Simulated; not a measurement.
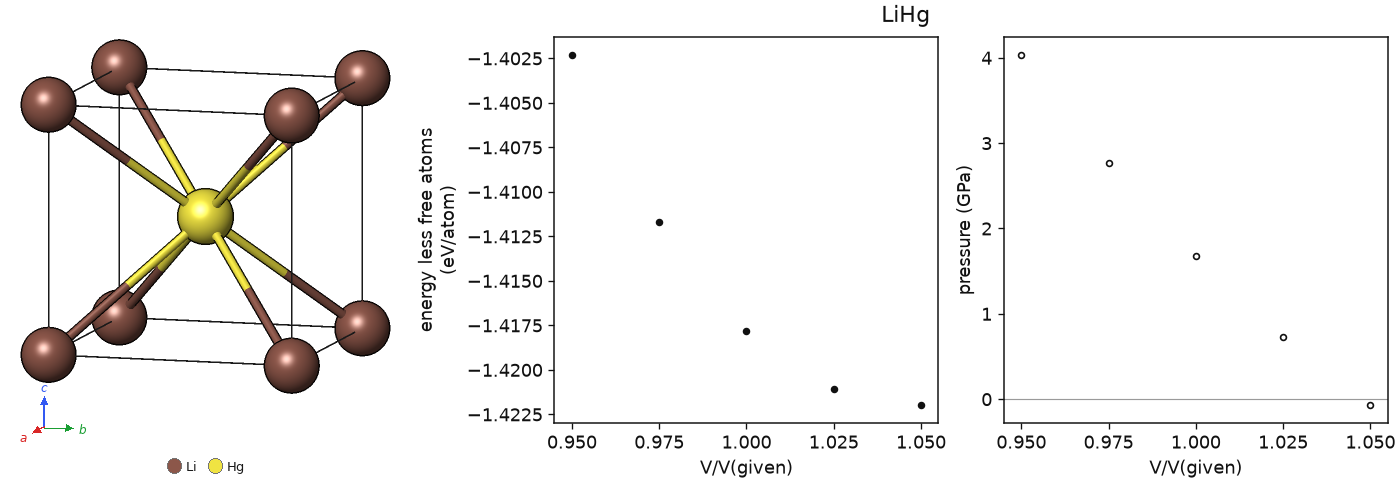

The plot gives the computed energy less free atoms and pressure against V/V(given) for LiHg, space group Pm-3m (No. 221). The conventional cell is drawn beside the plot.

Cell as given: a = 3.287 Å, b = 3.287 Å, c = 3.287 Å, α = 90.00°, β = 90.00°, γ = 90.00°; 2 atoms.

Method: periodic Kohn-Sham DFT of a crystal at fixed atoms, scaled to the stated factor times the given cell; pressure positive in compression, energy less spherical unpolarised free atoms. Level: PBE, no spin-orbit coupling.

method all-electron LAPW; relativity scalar; k mesh 12×12×12; occupations Fermi–Dirac; smearing width 0.05 eV; basis error target 0.25 (meV/atom); nucleus Gaussian.

V(given) is 17.76 Å³/atom.

Tabulate the plotted points.

```
V/V(given)  energy less free atoms (eV/atom)  pressure (GPa)
     0.950                           -1.4023           4.035
     0.975                           -1.4117           2.769
     1.000                           -1.4178           1.674
     1.025                           -1.4211           0.731
     1.050                           -1.4220          -0.074
```

Caveats: no spin-orbit coupling on heavy atoms.

Cost: 5 timed runs behind this (inputs of 2 atoms) needed 9.8 to 14 s of wall time each (median 11 s), on one thread of AMD EPYC 9R14 (Zen 4). Launch command: `dft run input.yaml --threads 1 --pin off --max-ram 2048MiB --backend cpu --events-out ev --progress --plain --runs-dir out`. The hosts were shared with other jobs. The program was a development build.
